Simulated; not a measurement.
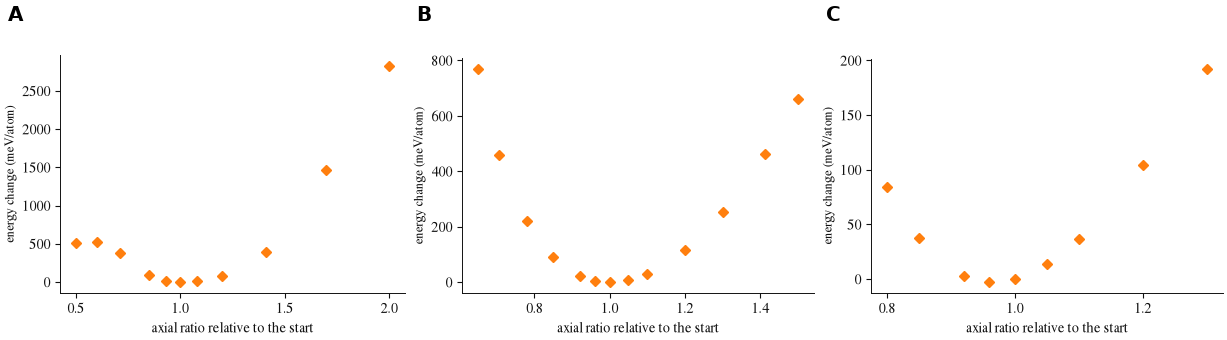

Each panel shows the energy change against relative axial ratio for one of these solids: CaF₂, Fm-3m (No. 225), 13.6 Å³/atom, path tetragonal; PtSe₂, P-3m1 (No. 164), 20.3 Å³/atom, path axial; TaN, Fm-3m (No. 225), 10.8 Å³/atom, path trigonal.

Computed with an electronic-structure code: deformation of a crystal at fixed volume, lengths along the axis scaled against those across it, fractional coordinates fixed, by plane-wave density functional theory with PAW datasets, free energies less that of the undisturbed cell, pressure positive in compression; scalar-relativistic. Level: PBE, no spin polarisation.

### Which panel belongs to which solid?

A is TaN (energy change from 0 meV/atom to 2825 meV/atom); B is CaF₂ (energy change from 0 meV/atom to 770 meV/atom); C is PtSe₂ (energy change from −3 meV/atom to 192 meV/atom).

For CaF₂, limits of the calculation: reference crystal is not relaxed.

For PtSe₂, limits of the calculation: reference crystal is not relaxed; the atomic fractions, and in a volume scan the shape, are frozen while scaling, which makes layered, chain and framework solids too stiff.

Timing: 33 of the runs behind this (PBE single point; inputs of 2 to 3 atoms) took 0.95 to 17 s of wall time each (median 8.1 s), on one thread of various AMD EPYC, Arm Neoverse and Intel Xeon processors. The hosts were shared with other jobs. The program was a development build.
